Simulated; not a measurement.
Al$_{8}$In$_{7}$Sb$_{16}$ (cell charge −3, with a compensating background) (cell with a defect)

Input file:

```
crystal:
  lattice:
    - [-9.076637343, 0.0, 6.4307108725]
    - [0.0, 9.076637343, -6.4307108725]
    - [0.0, -9.076637343, -6.4307108725]
  atoms:
    - { symbol: Al, position: [0.0117449454, 0.2580719805, 0.7603770598] }
    - { symbol: Al, position: [-0.0031690909, -0.011220555, 1.0019965679] }
    - { symbol: Al, position: [0.0120292339, 0.5103244395, 0.5085752547] }
    - { symbol: Al, position: [-0.0031728639, 0.7516026776, 0.2389103556] }
    - { symbol: Al, position: [0.4859184599, 0.4951506325, -0.0024182719] }
    - { symbol: Al, position: [0.4858554517, 0.7469264814, 0.7456110956] }
    - { symbol: Al, position: [0.5005915946, 0.2404232735, 0.2539053201] }
    - { symbol: Al, position: [0.5007126302, 0.0035369046, 0.4909854307] }
    - { symbol: In, position: [0.2487462593, 0.5004562614, 0.2331563422] }
    - { symbol: In, position: [0.2486798279, -0.0173152047, 0.7507531833] }
    - { symbol: In, position: [0.2486688049, 0.2493157086, 0.4997773752] }
    - { symbol: In, position: [0.7308250896, -0.0017748986, 0.2487159753] }
    - { symbol: In, position: [0.7486200927, 0.2491857502, -0.0003575387] }
    - { symbol: In, position: [0.7485894809, 0.7491792639, 0.4997102017] }
    - { symbol: In, position: [0.7666188126, 0.516013781, 0.766367765] }
    - { symbol: Sb, position: [0.0370455736, 0.7648639541, 0.015115135], spin: 0.5 }
    - { symbol: Sb, position: [0.0015073451, 0.5118917604, 0.2585093261] }
    - { symbol: Sb, position: [0.0015142806, 0.0082373888, 0.7622726129] }
    - { symbol: Sb, position: [-0.0050626053, 0.2561260895, 0.5064368043] }
    - { symbol: Sb, position: [0.4602479741, -0.0238471475, 0.2266999921], spin: 0.5 }
    - { symbol: Sb, position: [0.4958473535, 0.2553773046, 0.0094962696] }
    - { symbol: Sb, position: [0.4958147092, 0.7590798664, 0.5059558547] }
    - { symbol: Sb, position: [0.5025632444, 0.5097627473, 0.7602541322] }
    - { symbol: Sb, position: [0.2487959732, 0.7338957511, 0.7725610675], spin: 0.5 }
    - { symbol: Sb, position: [0.2488607222, 0.5221880842, 0.9843630132], spin: 0.5 }
    - { symbol: Sb, position: [0.2487498256, 0.9888241347, 0.4929065297] }
    - { symbol: Sb, position: [0.2487981013, 0.2425915707, 0.2393276646] }
    - { symbol: Sb, position: [0.7450633529, 0.9866494009, 0.9900331273] }
    - { symbol: Sb, position: [0.7524649668, 0.2432405788, 0.7407705249] }
    - { symbol: Sb, position: [0.7451915794, 0.7396541268, 0.2372280977] }
    - { symbol: Sb, position: [0.7524155793, 0.4902367032, 0.4935581157] }
  host:
    lattice:
      - [4.5383186715, 0.0, 0.0]
      - [0.0, 4.5383186715, 0.0]
      - [0.0, 0.0, 6.4307108725]
    atoms:
      - { symbol: Al, position: [0.0, 0.0, 0.0] }
      - { symbol: In, position: [0.5, 0.5, 0.5] }
      - { symbol: Sb, position: [0.0, 0.5, 0.2323865338] }
      - { symbol: Sb, position: [0.5, 0.0, 0.7676134662] }
total_charge: -3
basis:
  ecutwfc: 420
  xc_grid: 2
kpoints:
  mp_grid: { grid: [2, 2, 2], shift: [0.5, 0.5, 0.5] }
hamiltonian:
  xc: pbe
scf:
  occupations: { method: gaussian, width: 0.02 }
output:
  forces: true
  stress: false
  eigenvalues: true
  populations: true
  charged_corrections:
    defect_position: [0.25, 0.75, 0.0]
    epsilon: [[18.0148, 0.0, 0.0], [0.0, 18.0148, 0.0], [0.0, 0.0, 16.9512]]
  write_density: true
  write_potential: true
  elf: true
  volumetric_format: npy
magnetization:
  spin_polarized: true
relax:
  adjacent_minimum: "off"
  f_tol: 0.025
  max_steps: 45
```

Run with:

```sh
dft run input.yaml --threads 4 --pin off --max-ram 10240MiB --backend cpu --events-out ev --progress --plain --runs-dir out
```

The program warned that a starting moment wasn't kept; spin-polarised, but the moments vanished.

The calculation used DFT PBE, scalar-relativistic, plane waves, PAW.

In a PAW calculation such maps are meaningful between the atoms, not at the nuclei.

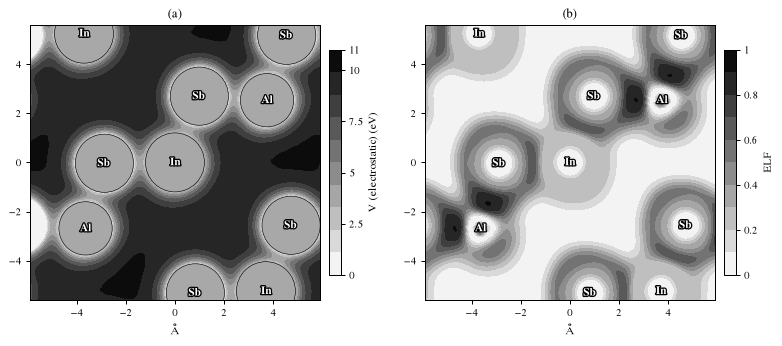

Figure 1. (a) electrostatic potential (local pseudopotential plus Hartree) felt by an electron; (b) electron localisation function on the (11̄0) plane of the calculation cell. Grey discs cover the atomic cores in the potential map.

### Describe what can be read from this map.

- Atoms in the plane: Al, In and Sb.
- Al–Sb (2.76 Å): the ELF peaks at about 0.90 between the atoms (a covalent bond).
- Outside the cores the potential energy rises away from the atoms and is highest about 2.5 Å from the nearest atoms; its zero is arbitrary.

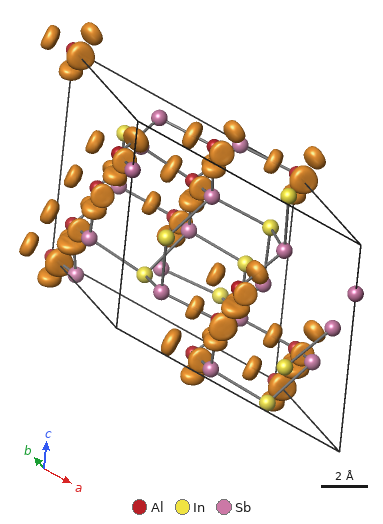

Figure 2. Isosurface of the ELF at 0.8 (orange), seen slightly off an axis. Only the valence region is drawn (cores and ρ < 0.01 e/Å³ removed). Sticks mark near contacts.

### Where are the electrons localised?

The ELF exceeds this value in 32 regions between bonded Al–Sb atoms (shared pairs), counted in one cell of 31 atoms. Any copies at cell faces, edges or corners count once. Along the contacts the grid gives the following. Al–Sb (2.71 Å): the ELF is about 0.80 at the midpoint. In–Sb (2.86 Å): the ELF is about 0.60 at the midpoint.

### Metal or insulator at this level of theory?

It is gapped, with a Kohn–Sham gap of 1.1 eV at the computed k-points, an upper bound to the gap of this method.

The PBE relaxation behind this (31 atoms in its input) took 70 s of wall time on 4 threads of AMD EPYC 9R45 (Zen 5), with a peak memory of 4.6 GiB. The machine was shared, and the program was a development build.
